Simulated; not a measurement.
# Calculations on InSe

Part 1: Relaxation

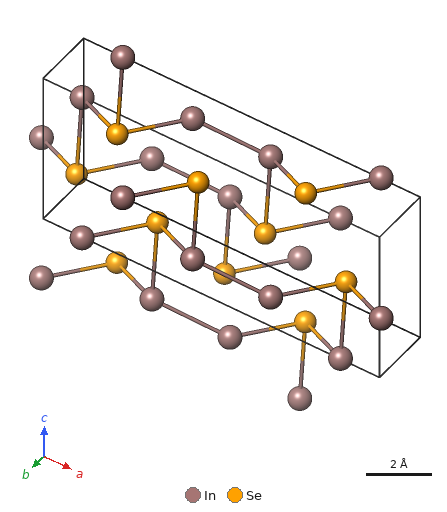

Starting structure of solid InSe (set up in C2/m) (coarse preliminary run). A ball-and-stick model of the conventional cell (2 times the calculation's cell), repeated 1 × 2 × 1 with one cell outlined, seen from a free direction. Lengths and directions refer to the drawn axes.

All numbers below come from DFT r2SCAN, scalar-relativistic, plane waves, PAW.

The input:
```yaml
crystal:
  lattice:
    - [5.8679026766, -2.055, 0.0]
    - [5.8679026766, 2.055, 0.0]
    - [-1.5994156962, 0.0, 4.3236564064]
  atoms:
    - { symbol: In, position: [0.884, 0.884, 0.005] }
    - { symbol: In, position: [0.116, 0.116, 0.995] }
    - { symbol: Se, position: [0.66, 0.66, 0.642] }
    - { symbol: Se, position: [0.34, 0.34, 0.358] }
basis:
  ecutwfc: 500
kpoints:
  mp_grid: { grid: [6, 6, 6] }
hamiltonian:
  xc: r2scan
scf:
  occupations: { method: gaussian, width: 0.1 }
output:
  forces: true
  stress: true
  eigenvalues: true
relax:
  adjacent_minimum: "off"
  f_tol: 0.05
  max_steps: 80
  cell: { stress_tol: 0.5 }
```

Launched with:
```bash
dft run input.yaml --threads 2 --pin off --max-ram 5120MiB --backend cpu --events-out ev --progress --plain --runs-dir out
```

Question: What does the optimiser find from here?

Answer: The largest moves relative to the cell, 0.21 Å, are those of In1 and In2. In2 goes roughly along −c. Largest moves by element: In 0.21 Å, Se 0.12 Å. Cell: a 11.736 → 11.638 Å (−0.8 %), b 4.110 → 4.117 Å (+0.2 %), c 4.610 → 5.021 Å (+8.9 %), β 110.3° → 109.6°. Volume +8.7 %. Some distances before and after: In1–Se3 2.580 → 2.689 Å, In1–Se4 2.779 → 2.678 Å, In1–In2 2.739 → 2.804 Å. Bond angles that change, for instance: In2–In1–Se3 141.6° → 128.4°, In2–Se3–In2 95.4° → 100.5°, Se4–In1–Se4 95.4° → 100.5°. The space group stays C2/m (No. 12). After 6 accepted moves (7 points after the start) the energy has fallen by 36.1 meV per atom. The largest force component goes from 0.74 to 0.029 eV/Å. The pressure goes from 1.34 to 0.08 GPa. At 1 point the geometry stayed and the basis and grid were re-selected for the new cell (energy shift of 0.3 meV per atom at most each time).

History of the run:

| step | E − E(0), meV/atom | largest force component, eV/Å | pressure, GPa | volume, Å³/atom | note |
| --- | --- | --- | --- | --- | --- |
| 0 | 0.00 | 0.7448 | 1.34 | 26.068 |  |
| 1 | -5.49 | 0.6727 | 1.02 | 27.170 |  |
| 2 | -28.68 | 0.1100 | -0.51 | 27.468 |  |
| 3 | -30.72 | 0.0990 | -0.11 | 27.241 |  |
| 4 | -33.44 | 0.0475 | 0.33 | 27.337 |  |
| 5 | -35.25 | 0.0358 | 0.06 | 27.923 |  |
| 6 | -35.73 | 0.0292 | 0.07 | 28.341 |  |
| 7 | -36.08 | 0.0292 | 0.08 | 28.341 | same geometry, new basis |

The end point in the same view:

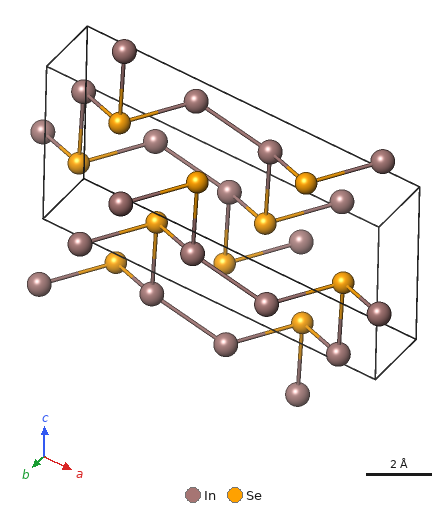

Part 2: Relaxation

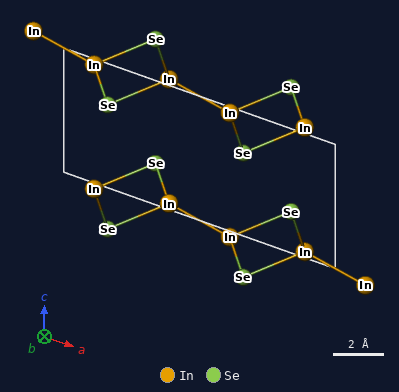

Solid InSe (set up in C2/m), before the relaxation. A ball-and-stick model of the conventional cell (2 times the calculation's cell), seen along the b axis. Lengths and directions refer to the drawn axes.

These are results of DFT r2SCAN, scalar-relativistic, plane waves, PAW, not measurements.

Input
```yaml
crystal:
  lattice:
    - [5.8187946288, -2.0586670854, -0.0611409662]
    - [5.8187946288, 2.0586670854, -0.0611409662]
    - [-1.6310809023, 0.0, 4.7489748491]
  atoms:
    - { symbol: In, position: [0.8881792081, 0.8881792081, 0.0485064959] }
    - { symbol: In, position: [0.1118207919, 0.1118207919, 0.9514935041] }
    - { symbol: Se, position: [0.6617522811, 0.6617522811, 0.6671558586] }
    - { symbol: Se, position: [0.3382477189, 0.3382477189, 0.3328441414] }
basis:
  ecutwfc: 500
kpoints:
  mp_grid: { grid: [8, 8, 6] }
hamiltonian:
  xc: r2scan
scf:
  occupations: { method: gaussian, width: 0.02 }
output:
  forces: true
  stress: true
  eigenvalues: true
relax:
  adjacent_minimum: "off"
  f_tol: 0.005
  max_steps: 80
  cell: { stress_tol: 0.05 }
```

Command:
```bash
dft run input.yaml --threads 2 --pin off --max-ram 5120MiB --backend cpu --events-out ev --progress --plain --runs-dir out
```

Question: What does the optimiser find from here?

Answer: The energy falls by 0.2 meV per atom in 4 accepted moves (5 points after the start). The largest force component goes from 0.029 to 0.0036 eV/Å. Pressure: 0.07 GPa at the start and 0.00 GPa at the end. The SCF was repeated once at an unchanged geometry on a basis and grid sized afresh for the cell, which shifted the energy by less than 0.05 meV per atom at most. The largest moves relative to the cell, 0.007 Å, are those of Se3 and Se4. Se3 goes roughly along +c. By element the largest moves are Se 0.007 Å, In 0.003 Å. Cell: a 11.638 → 11.632 Å (−0.1 %), b 4.117 → 4.101 Å (−0.4 %), c 5.021 → 5.075 Å (+1.1 %). Volume +0.6 %. The space group stays C2/m (No. 12). Cost: 3 min on 2 threads of Intel(R) Xeon(R) Platinum 8259CL CPU @ 2.50GHz (Skylake/Cascade Lake), on a shared host, peak memory 1.2 GiB.

After the run, drawn alike:

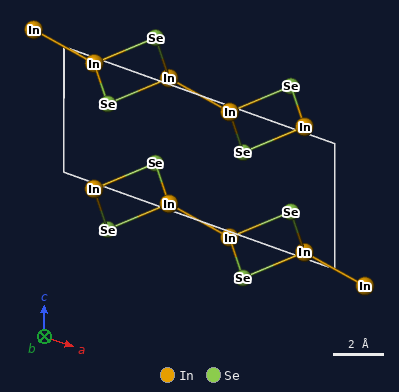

Part 3: Scan

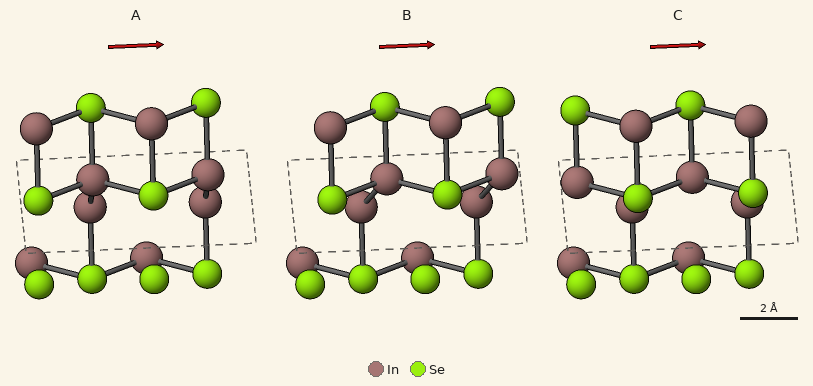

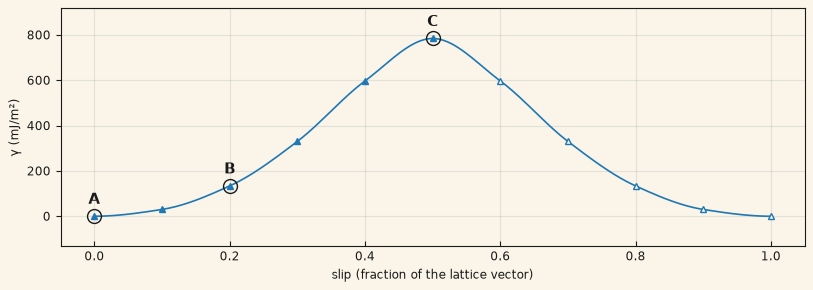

Energy scan for crystalline InSe (C2/m), in which the crystal above a cut along the (1 0 0) plane of the conventional cell (between a plane of In below and one of In above, 2.45 Å apart) is slid rigidly by fractions of an in-plane lattice vector 4.10 Å long (a generalised stacking fault). One cut stands in each cell, which starts 11.0 Å high; nothing is relaxed, and the dashed outline marks the cut, the arrow on top the direction of slip. The lettered frames are marked on the plot. Hollow markers are points alike by symmetry, not computed again. A ball-and-stick model of the layers on both sides of the cut, seen obliquely from above.

These are results of DFT r2SCAN, scalar-relativistic, plane waves, PAW, not measurements. (plane-wave cutoff 500 eV; k-point mesh 5 × 7 × 3; occupations gaussian; smearing width 0.05 eV; no spin polarisation). Energies (free energies at the smearing named) are counted from the relaxed crystal.

> Read off the main features of the energy profile.

The curve starts and ends at zero, since a full lattice vector restores the crystal. Its highest computed point is 784 mJ/m² at slip 0.50, which the unstable stacking-fault energy of this rigid path equals or slightly exceeds. No local minimum shows among the points, so there is no metastable fault on this line. The path is symmetric about half-way. Relaxation across the fault would lower the values.

Limits of the set-up: without a dispersion correction the spacing of layers or molecules that only dispersion holds together is unreliable.
